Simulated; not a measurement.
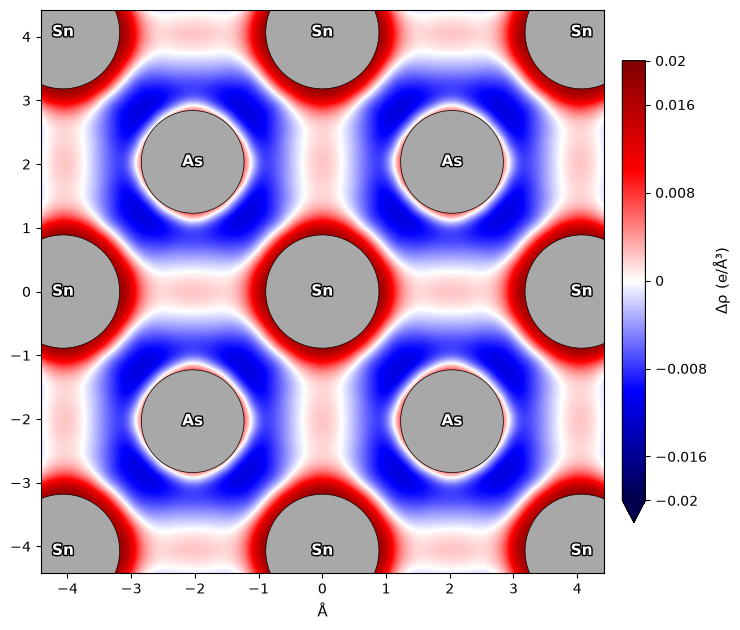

SnAs. Difference of the valence pseudo-densities of two functionals at the same geometry, on the (011) plane of the calculation cell: one of LDA and r2SCAN less the other.

Both computed with an electronic-structure code (plane waves, PAW), on the same k-point mesh. Grey discs cover the atomic cores.

```
CELL_PARAMETERS angstrom
0.00000 2.87788 2.87788
2.87788 0.00000 2.87788
2.87788 2.87788 0.00000
ATOMIC_POSITIONS crystal
Sn 0.00000 0.00000 0.00000
As 0.50000 0.50000 0.50000
```

Q: Which was subtracted from which, and what does the map show?

A: It is LDA less r2SCAN. Against r2SCAN, LDA gives more density around Sn (+0.013 e/Å³ on average at 1.0 Å from the nucleus), less density around As (−0.004 e/Å³ on average at 1.0 Å from the nucleus) and a change of −0.009 e/Å³ at the midpoint of Sn–As.

Wall times with 2 atoms in the input: LDA single point, 1.1 s; r2SCAN single point, 2.1 s. They ran on 2 threads of AMD EPYC 7R13 (Zen 3). Each time covers all that its run computed. The hosts were shared, and the program was a development build.
